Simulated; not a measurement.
Structure data:

```
C
1.0
     2.38249    0.00000    0.00000
    -1.19124    2.06329    0.00000
     0.00000    0.00000    8.26809
C
2
Direct
  0.33333 0.66667 0.50000
  0.66667 0.33333 0.50000
```

### Give a crystallographic description of this input.

The element is carbon. The cell holds two atoms. The coordination shell of C holds three C in a trigonal planar arrangement at 1.38 Å. The contacts within bonding distance build C layers parallel to (001).

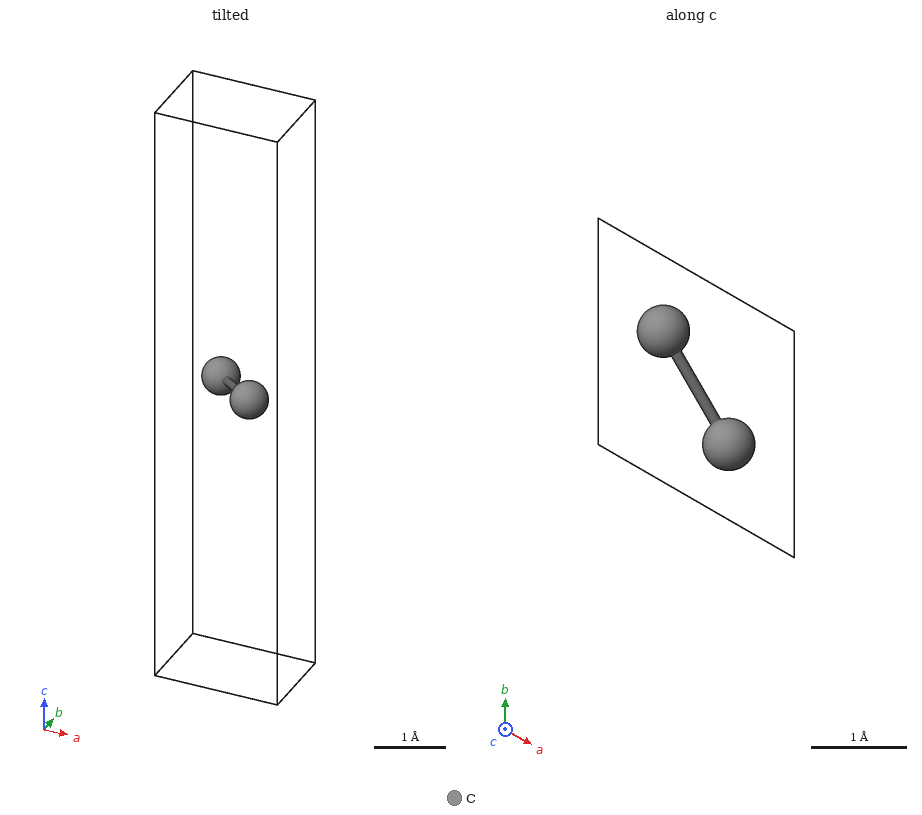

The crystal in a ball-and-stick representation, seen slightly off an axis and along the c axis. The simulation cell is outlined; an atom on or near a face, edge or corner is repeated at each equivalent position. Colours: carbon grey.

It goes back to a structure listed in the Materials Project. The cell was then strained or its atoms displaced on purpose. The program was used for an electronic-structure calculation on it.

At this level of theory the cell isn't at rest (compressed, at 10 GPa), so its distances can differ from those at equilibrium, the more so the softer the solid.

The LDA single point behind this (2 atoms in its input) took 4.4 s (wall time) on one thread (processor not recorded). The program was a development build.
